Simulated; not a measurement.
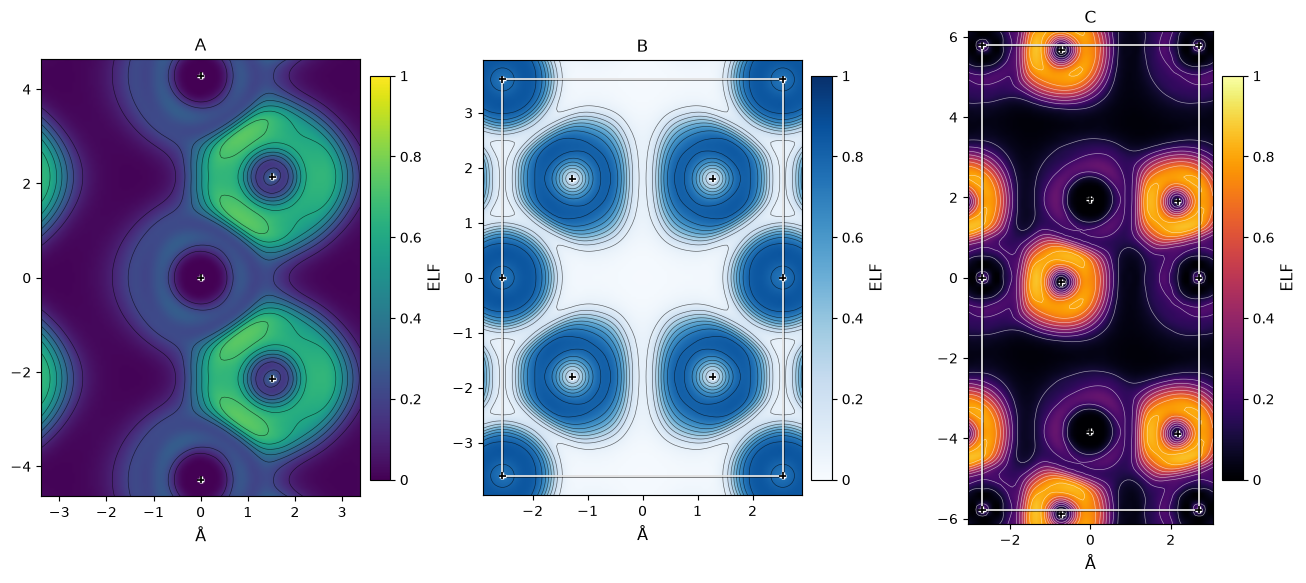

The electron localisation function of 3 systems, each on a plane through atoms (crosses mark nuclei in the plane).

Level of theory: DFT PBE, scalar-relativistic, plane waves, PAW.

System 1: InGa2N3, the (110) plane of the conventional cell. Space group Cmc2₁; a cell that goes back to a database of computed crystals (as listed there, or changed since), not necessarily the ambient phase.

```cif
data_structure
_symmetry_space_group_name_H-M 'P 1'
_symmetry_Int_Tables_number 1
_cell_length_a 10.0210
_cell_length_b 5.7804
_cell_length_c 5.3981
_cell_angle_alpha 90.000
_cell_angle_beta 90.000
_cell_angle_gamma 90.000
_cell_volume 312.68
loop_
_atom_site_label
_atom_site_type_symbol
_atom_site_fract_x
_atom_site_fract_y
_atom_site_fract_z
_atom_site_occupancy
In1 In 0.00000 0.67463 0.48980 1
In2 In 0.50000 0.17463 0.48980 1
In3 In 0.00000 0.32537 0.98980 1
In4 In 0.50000 0.82537 0.98980 1
Ga1 Ga 0.17041 0.16339 0.49259 1
Ga2 Ga 0.67041 0.66339 0.49259 1
Ga3 Ga 0.32959 0.66339 0.49259 1
Ga4 Ga 0.82959 0.16339 0.49259 1
Ga5 Ga 0.32959 0.33661 0.99259 1
Ga6 Ga 0.82959 0.83661 0.99259 1
Ga7 Ga 0.17041 0.83661 0.99259 1
Ga8 Ga 0.67041 0.33661 0.99259 1
N1 N 0.18006 0.15365 0.85902 1
N2 N 0.68006 0.65365 0.85902 1
N3 N 0.31994 0.65365 0.85902 1
N4 N 0.81994 0.15365 0.85902 1
N5 N 0.31994 0.34635 0.35902 1
N6 N 0.81994 0.84635 0.35902 1
N7 N 0.18006 0.84635 0.35902 1
N8 N 0.68006 0.34635 0.35902 1
N9 N 0.00000 0.69223 0.89498 1
N10 N 0.50000 0.19223 0.89498 1
N11 N 0.00000 0.30777 0.39498 1
N12 N 0.50000 0.80777 0.39498 1
```

System 2: InAs, the (110) plane of the conventional cell. Space group F-43m; changed on purpose from its base cell (volume × 0.94); computed pressure about 3 GPa in this cell.

```
CELL_PARAMETERS angstrom
6.06004 0.00000 0.00000
0.00000 0.00000 -6.06004
0.00000 6.06004 0.00000
ATOMIC_POSITIONS crystal
In 0.50000 0.50000 0.00000
In 0.00000 0.50000 0.50000
In 0.00000 0.00000 0.00000
In 0.50000 0.00000 0.50000
As 0.25000 0.75000 0.25000
As 0.75000 0.75000 0.75000
As 0.75000 0.25000 0.25000
As 0.25000 0.25000 0.75000
```

System 3: HfO2, the (011) plane of the conventional cell. Space group Fm-3m.

```
Hf O
1.0
     5.09761    0.00000    0.00000
     0.00000    5.09761    0.00000
     0.00000    0.00000    5.09761
Hf O
4 8
Direct
  0.00000 0.00000 0.00000
  0.50000 0.50000 0.00000
  0.50000 0.00000 0.50000
  0.00000 0.50000 0.50000
  0.25000 0.25000 0.25000
  0.75000 0.75000 0.25000
  0.75000 0.25000 0.75000
  0.25000 0.75000 0.75000
  0.75000 0.25000 0.25000
  0.25000 0.75000 0.25000
  0.25000 0.25000 0.75000
  0.75000 0.75000 0.75000
```

Which map belongs to which system?

Answer. Panel A is system 2, InAs: the plane holds In and As. In–As (2.62 Å): the ELF peaks at about 0.75 between the atoms. Panel B is system 3, HfO2: the plane holds Hf and O. Hf–O (2.21 Å): the ELF peaks at about 0.85 in the valence shell of O, 0.6 Å from its nucleus, and drops to about 0.15 between the two atoms; no localised pair shows between them. Panel C is system 1, InGa2N3: the plane holds In, Ga and N. Ga–N (1.98 Å): the ELF peaks at about 0.85 in the valence shell of N, 0.6 Å from its nucleus, and is about 0.45 at the midpoint.

Wall time of the runs: PBE cell relaxation (3 atoms), 1.2 s on 4 threads; PBE single point (2 runs, 2 to 12 atoms), 4.5 to 41 s each on 1 to 2 threads. They ran on various AMD EPYC and Intel Xeon processors. Launch command of the longest: `dft run input.yaml --threads 2 --pin off --max-ram 5120MiB --backend cpu --events-out ev --progress --plain --runs-dir out`. This isn't a like-for-like benchmark. The hosts were shared, and the program was a development build.
